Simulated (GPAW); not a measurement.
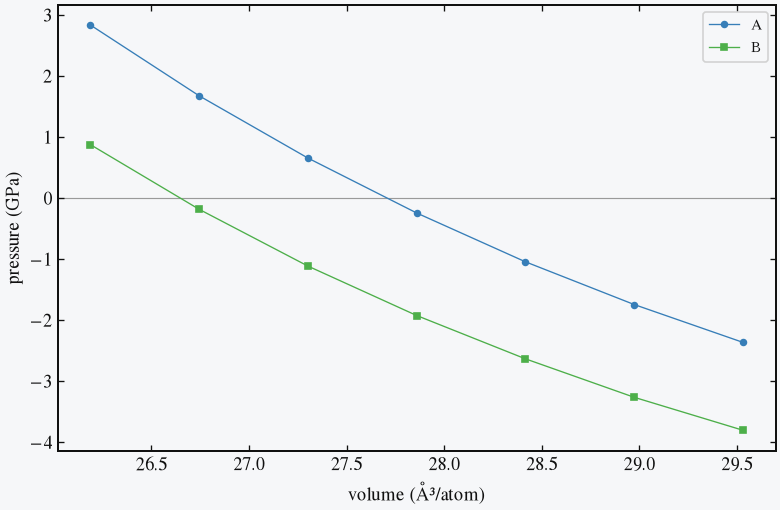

Plotted: pressure against volume, with one curve for each functional, for CuI (space group F-43m). The labels are replaced by letters. In alphabetical order the cases are: PBEsol; r2SCAN.

Method: PAW DFT in plane waves, on a grid or in atomic orbitals, no spin polarisation; energies at scaled volumes of the given cell, shape and fractions fixed, counted from the fit's minimum, third-order Birch-Murnaghan fit (GPAW 26.7.0). All runs: no spin polarisation.

| setting | value |
| --- | --- |
| k mesh | 8×8×8 |
| occupations | Fermi–Dirac |
| smearing width | 0.05 eV |
| wave cutoff | 600 eV |

> Which letter stands for which functional?

A: r2SCAN; B: PBEsol.

Limits of the calculation: the fit and the printed pressures may not fully agree, or the minimum may lie near the end of the range (r2SCAN).

Time and hardware: of two timed runs behind this (inputs of 2 atoms), the shorter took 2.1 min of wall time and the longer 4.8 min, on one thread of Arm Neoverse V1 or Intel Xeon 6975P-C (Granite Rapids). The hosts were shared, so the times are rough.
